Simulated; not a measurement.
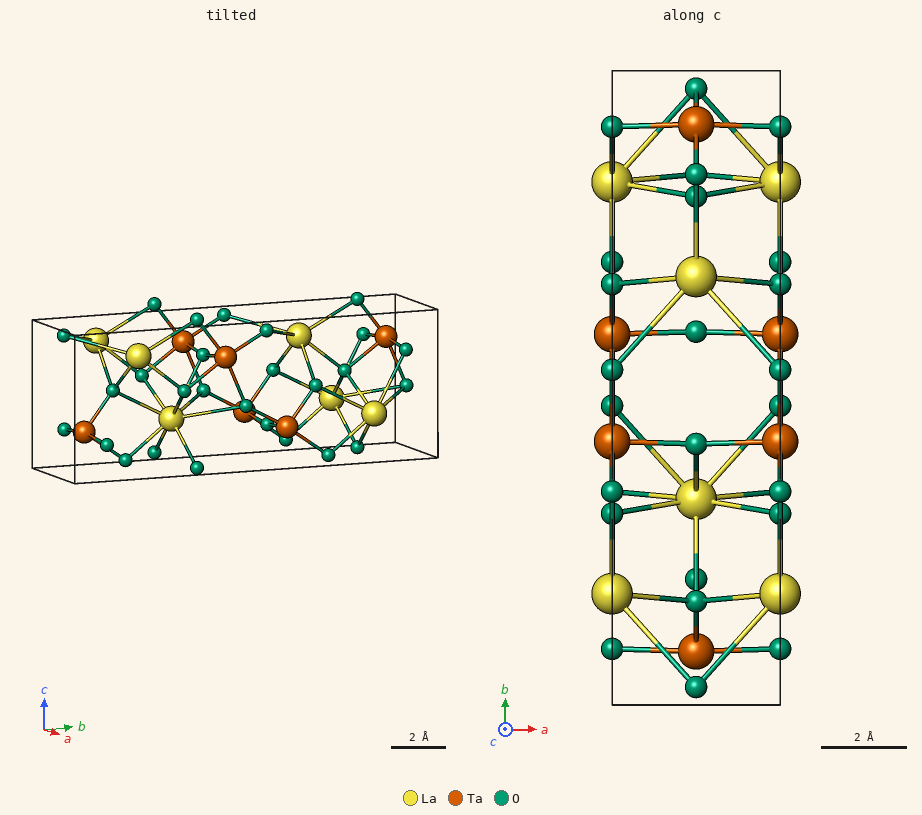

We look at a ball-and-stick model of the crystal slightly off an axis and along the c axis. The frame is the conventional unit cell; atoms at its boundary are shown with their periodic copies.

LaTaO4, space group Cmc2_1 (No. 36), a = 3.969 Å, b = 14.982 Å, c = 5.669 Å, α = 90.00°, β = 90.00°, γ = 90.00°. The model was built from a structure as deposited in the Crystallography Open Database. Earlier steps of the study may have refined or changed the cell and positions. A calculation with the program used it as input.

This one geometry was computed with an electronic-structure code (DFT, plane waves, PAW) at four levels of theory: LDA, r2SCAN, PBE with spin-orbit coupling and PBEsol.

### Which level gives the highest pressure at this volume, and what does that say about its equilibrium volume?

Highest: PBE with spin-orbit coupling (-0.1 GPa), which points to the largest equilibrium volume. Lowest, with the smallest volume: LDA (-10.0 GPa). Levels within 0.5 GPa of each other can't be told apart.

### How does the band gap change with the level of theory?

LDA: a gap of 3.35 eV on the k-mesh; PBE with spin-orbit coupling: a gap of 3.40 eV on the k-mesh; PBEsol: a gap of 3.41 eV on the k-mesh; r2SCAN: a gap of 3.92 eV on the k-mesh.

### Collect the results in a table.

| level | cutoff (eV) | k-mesh of the run's cell | gap (eV) | pressure (GPa) |
| --- | --- | --- | --- | --- |
| LDA | 420 | 6×6×4 | 3.35 | -10.0 |
| r2SCAN | 500 | 6×6×4 | 3.92 | -3.7 |
| PBE with spin-orbit coupling | 420 | 6×6×4 | 3.40 | -0.1 |
| PBEsol | 420 | 6×6×4 | 3.41 | -5.6 |

Gaps are taken on the k-mesh, the band path or extra points of each run.

Wall times with 12 atoms in the input: LDA single point, 14 s; PBEsol single point, 14 s; r2SCAN single point, 31 s; PBE single point with spin-orbit coupling, 2.7 min. They ran on 4 threads of Arm Neoverse V2. Launch command: `dft run input.yaml --threads 4 --pin off --max-ram 8192MiB --backend cpu --events-out ev --progress --plain --runs-dir out`. This isn't a like-for-like benchmark. The hosts were shared with other jobs. The program was a development build.
